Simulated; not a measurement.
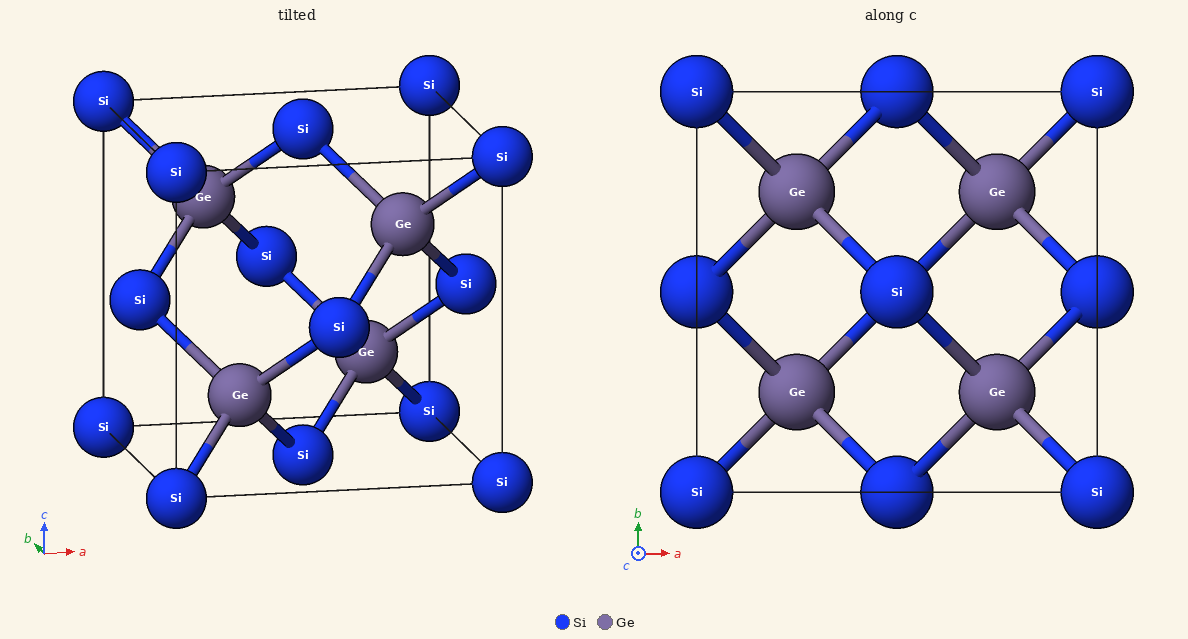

Shown here is a ball-and-stick view of the crystal, taken slightly off an axis and along the c axis. Thin lines show the conventional unit cell, with boundary atoms drawn in all their periodic places.

SiGe, zinc blende (sphalerite type), space group F-43m (No. 216), a = 5.545 Å, b = 5.545 Å, c = 5.545 Å, α = 90.00°, β = 90.00°, γ = 90.00°. The structure was taken from a structure listed in the Materials Project. Earlier steps of the study may have refined or changed the cell and positions. A calculation with the program used it as input.

This one geometry was computed with an electronic-structure code (DFT, plane waves, PAW) at six levels of theory: HSE06, LC-wPBE, PBE with spin-orbit coupling, Hartree-Fock, r2SCAN and PBE. It was relaxed beforehand with r2SCAN.

> Which level gives the highest pressure at this volume, and what does that say about its equilibrium volume?

Highest: Hartree-Fock (3.8 GPa), which points to the largest equilibrium volume. Lowest, with the smallest volume: LC-wPBE (-4.0 GPa). Levels within 0.5 GPa of each other can't be told apart.

> How does the band gap change with the level of theory?

PBE with spin-orbit coupling: a gap of 0.51 eV, indirect; PBE: a gap of 0.57 eV, indirect; r2SCAN: a gap of 0.77 eV, indirect; HSE06: a gap of 1.10 eV, indirect; LC-wPBE: a gap of 5.25 eV, indirect; Hartree-Fock: a gap of 6.12 eV, indirect.

> Collect the results in a table.

| level | cutoff (eV) | k-mesh of the run's cell | gap (eV) | pressure (GPa) |
| --- | --- | --- | --- | --- |
| HSE06 | 420 | 6×6×6 | 1.10 | 0.3 |
| LC-wPBE | 420 | 6×6×6 | 5.25 | -4.0 |
| PBE with spin-orbit coupling | 420 | 8×8×8 | 0.51 | 2.3 |
| Hartree-Fock | 420 | 6×6×6 | 6.12 | 3.8 |
| r2SCAN | 500 | 8×8×8 | 0.77 | 0.0 |
| PBE | 420 | 8×8×8 | 0.57 | 2.3 |

Gaps are taken on the k-mesh, the band path or extra points of each run.

Timing: 6 timed runs behind this (inputs of 2 atoms) took 2.9 s to 1.8 min of wall time each (median 26 s), on 2 threads of Arm Neoverse N1. Among them: PBE band structure, 2.9 s; r2SCAN single point, 4.4 s; LC-wPBE single point, 44 s; HSE06 single point, 93 s. Launch command: `dft run input.yaml --threads 2 --pin off --max-ram 2211MiB --backend cpu --events-out ev --progress --plain --runs-dir out`. The times give a sense of scale, and aren't a controlled comparison. The hosts were shared, and the program was a development build.
